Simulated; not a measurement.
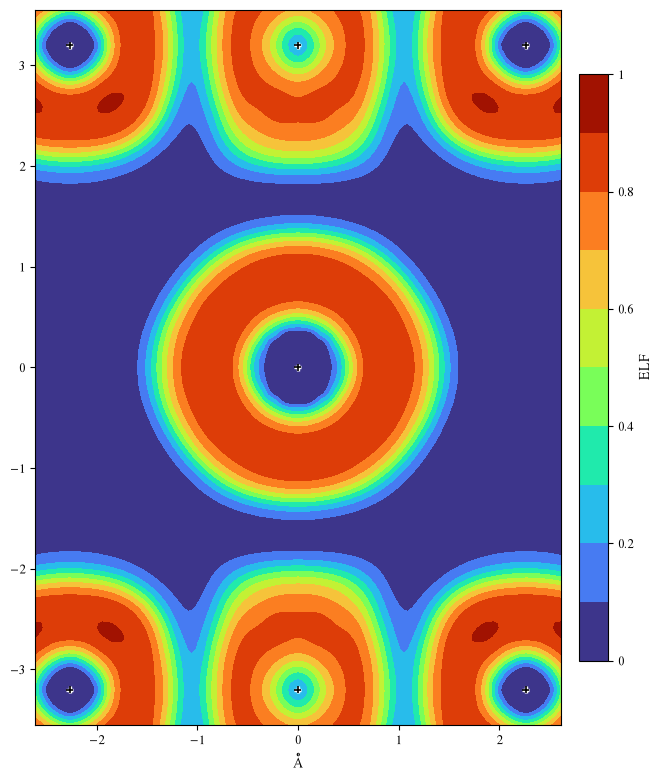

The ELF on a plane through atoms (crosses mark nuclei in the plane).

All numbers below come from DFT PBE, scalar-relativistic, plane waves, PAW.

Candidates:
A. LuN, a = 4.76 Å, b = 4.76 Å, c = 4.76 Å, α = 90.00°, β = 90.00°, γ = 90.00°. Space group Fm-3m; started from the rocksalt prototype.
B. La₂Sb, a = 4.66 Å, b = 4.66 Å, c = 18.22 Å, α = 90.00°, β = 90.00°, γ = 90.00°. Space group I4/mmm; started from the La2Sb prototype.
C. BaCeO₃, a = 4.53 Å, b = 4.53 Å, c = 4.53 Å, α = 90.00°, β = 90.00°, γ = 90.00°. Space group Pm-3m; started from the perovskite prototype; changed on purpose from its base cell (volume × 1.040); computed pressure about −4 GPa in this cell; computed without spin polarisation; no Hubbard U on the f states and no spin–orbit coupling.

Q: Which system is this?

A: Candidate C: BaCeO₃ on the (011) plane of the conventional cell, which holds Ba, Ce and O. Ce–O (2.26 Å): the ELF is about 0.30 at the midpoint; no localised pair shows between them. Ba–O (3.20 Å): the ELF is about 0.05 at the midpoint (a closed-shell, largely ionic contact).

Timing: 3 timed runs behind this (PBE single point; inputs of 2 to 6 atoms) took 2.6 s to 2.2 min of wall time each, on 2 to 4 threads of AMD EPYC (Zen 3) or Intel Xeon 6975P-C (Granite Rapids). The hosts were shared with other jobs. The program was a development build.
